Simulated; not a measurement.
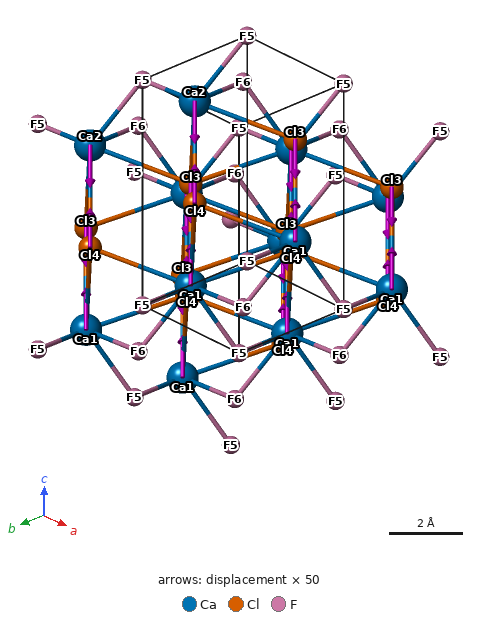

This is a relaxation of solid CaClF (set up in P4/nmm). The starting structure is drawn; purple arrows show the displacements (the part carried along by the change of the cell is left out), 50 times their true length.

A ball-and-stick model of the cell of the calculation, repeated 2 × 2 × 1 with one cell outlined, seen from a free direction.

Case: relaxed again under DFT PBE+D3(BJ), scalar-relativistic, plane waves, PAW.

The calculation used DFT PBE+D3(BJ), scalar-relativistic, plane waves, PAW.

Input file:
```yaml
crystal:
  lattice:
    - [3.9073988795, 0.0, 0.0]
    - [0.0, 3.9073988795, 0.0]
    - [0.0, 0.0, 6.9572141782]
  atoms:
    - { symbol: Ca, position: [0.5, 0.0, 0.1930368902] }
    - { symbol: Ca, position: [0.0, 0.5, 0.8069631098] }
    - { symbol: Cl, position: [0.5, 0.0, 0.6458072041] }
    - { symbol: Cl, position: [0.0, 0.5, 0.3541927959] }
    - { symbol: F, position: [0.0, 0.0, 0.0] }
    - { symbol: F, position: [0.5, 0.5, 0.0] }
basis:
  ecutwfc: 420
kpoints:
  mp_grid: { grid: [6, 6, 4] }
hamiltonian:
  xc: pbe
  dispersion: d3bj
scf:
  occupations: { method: gaussian, width: 0.02 }
output:
  forces: true
  stress: true
  eigenvalues: true
relax:
  adjacent_minimum: "off"
  f_tol: 0.005
  max_steps: 50
  cell: { stress_tol: 0.05 }
```

Command:
```bash
dft run input.yaml --threads 1 --pin off --max-ram 2560MiB --backend cpu --events-out ev --progress --plain --runs-dir out
```

Question: What did the optimiser do to the structure, and how much energy did it gain?

Answer: Over 6 accepted moves (8 points after the start) the energy falls by 4.6 meV per atom. Largest force component: 0.0078 eV/Å at the start, 0.00029 eV/Å at the end. Pressure: −1.96 GPa at the start and −0.01 GPa at the end. The SCF was repeated twice at an unchanged geometry on a basis and grid sized afresh for the cell, which shifted the energy by 0.7 meV per atom at most. The largest moves relative to the cell, 0.027 Å, are those of Ca1 and Ca2. Ca1 goes along +c. By element the largest moves are Ca 0.027 Å, Cl 0.025 Å. F stays in place. The drawn cell changes as follows: a = b 3.907 → 3.877 Å (−0.8 %), c 6.957 → 6.788 Å (−2.4 %); the volume changes by −3.9 %. Some distances before and after: Ca1–Cl3 3.150 → 3.022 Å, Ca1–Cl4 2.982 → 2.951 Å, Ca1–F5 2.371 → 2.355 Å. The space group stays P4/nmm (No. 129).

Timing: the PBE+D3(BJ) cell relaxation behind this (6 atoms in its input) took 61 s on one thread (processor not recorded). The program was a development build.
